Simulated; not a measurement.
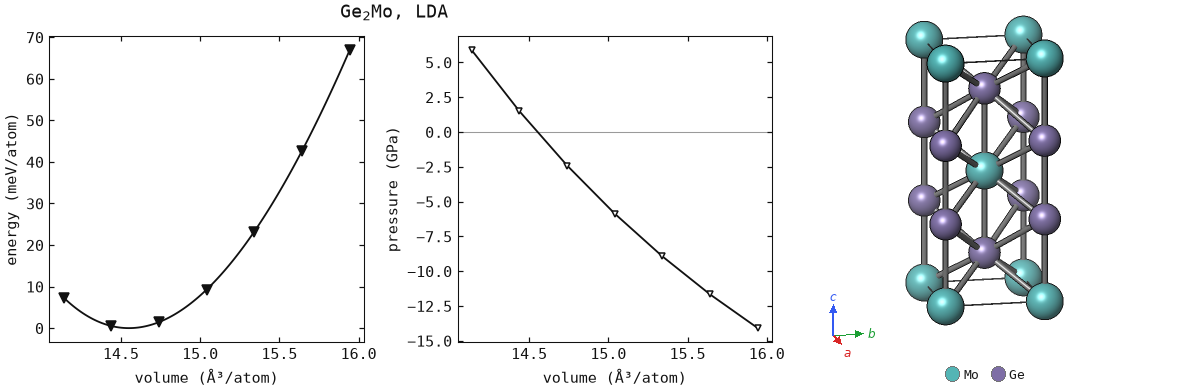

The figure shows the energy and pressure against volume for Ge₂Mo, space group I4/mmm (No. 139). The conventional cell is drawn beside the plot.

Cell as given: a = 4.719 Å, b = 4.719 Å, c = 4.719 Å, α = 138.80°, β = 138.80°, γ = 59.67°; 3 atoms.

Method: plane-wave DFT, no spin polarisation; energies at scaled volumes of the given cell, shape and fractions fixed, counted from the fit's minimum, third-order Birch-Murnaghan fit. Level: LDA.

k mesh 11×11×11; occupations Fermi–Dirac; smearing width 0.05 eV; potentials built-in PAW; wave cutoff 420 eV; density cutoff 1680 eV.

### Give the fitted equation-of-state parameters.

A third-order Birch–Murnaghan fit gives V0 = 14.55 Å³/atom, B0 = 191 GPa and B′ = 4.7.

### Read off the course of the pressure.

It falls from 5.87 GPa at volume 14.14 Å³/atom to −14.09 GPa at 15.94 Å³/atom, and changes sign near 14.55 Å³/atom.

Limits of the calculation: the atomic fractions, and in a volume scan the shape, are frozen while scaling, which makes layered, chain and framework solids too stiff.

The computed values:

```
volume (Å³/atom)  energy (meV/atom)  pressure (GPa)
           14.14               7.34            5.87
           14.44               0.51            1.49
           14.74               1.45           -2.41
           15.04               9.28           -5.87
           15.34              23.24           -8.94
           15.64              42.65          -11.67
           15.94              66.87          -14.09
```

Cost: a run of the LDA equation of state behind this (3 atoms in its input) took 48 s of wall time on one thread of Intel Xeon at 2.3 GHz. The host was shared, so the time is rough. The program was a development build.
